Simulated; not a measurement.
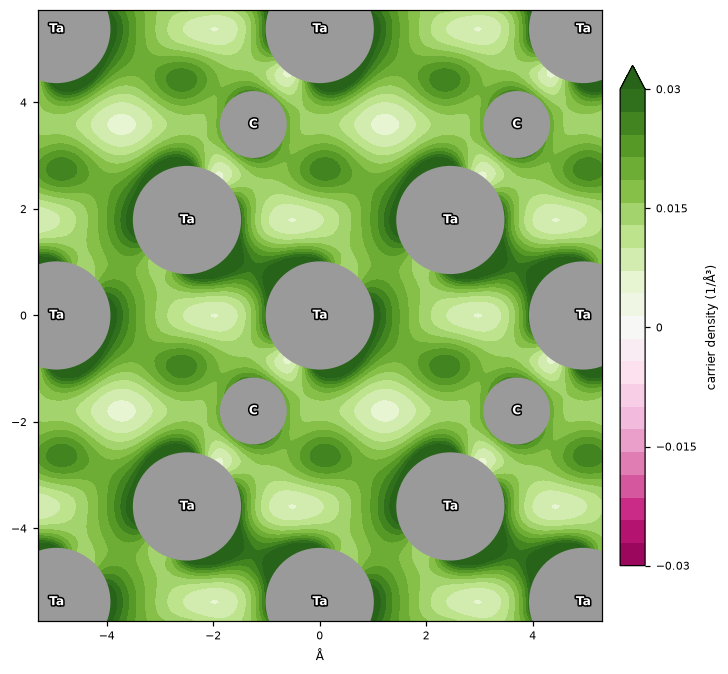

Figure. Ta₂C. Where the hole sits when 0.1 electron is taken from the 3-atom cell of the calculation (uniform compensating background, atoms fixed); the change of density for each carrier, counted positive where the carrier is: a map on the (110) plane of the conventional cell, with grey discs over the atomic cores. Cores are masked to 1.0 Å (Ta) and 0.6 Å (C).

Space group P-3m1; the calculation finds a residual pressure of about 4 GPa at this fixed cell.

The calculation used DFT PBE, scalar-relativistic, plane waves, PAW.

In a PAW calculation such maps are meaningful between the atoms, not at the nuclei.

Where does the doped charge go?

The hole is spread through the whole cell, and no element is preferred much beyond its share of the volume, though the map shows lobes and thin regions outside the cores. Over the whole cell, outside the cores, it is densest at the edge of the masked core of Ta. The counter-flow of charge adds up to under 0.1 e for each carrier. These are shares of the net change, screening included; the states that take the carrier can be more concentrated.

Run times: 53 s (hole) and 55 s (base cell), on 1 thread of Arm Neoverse N1, on a shared host.
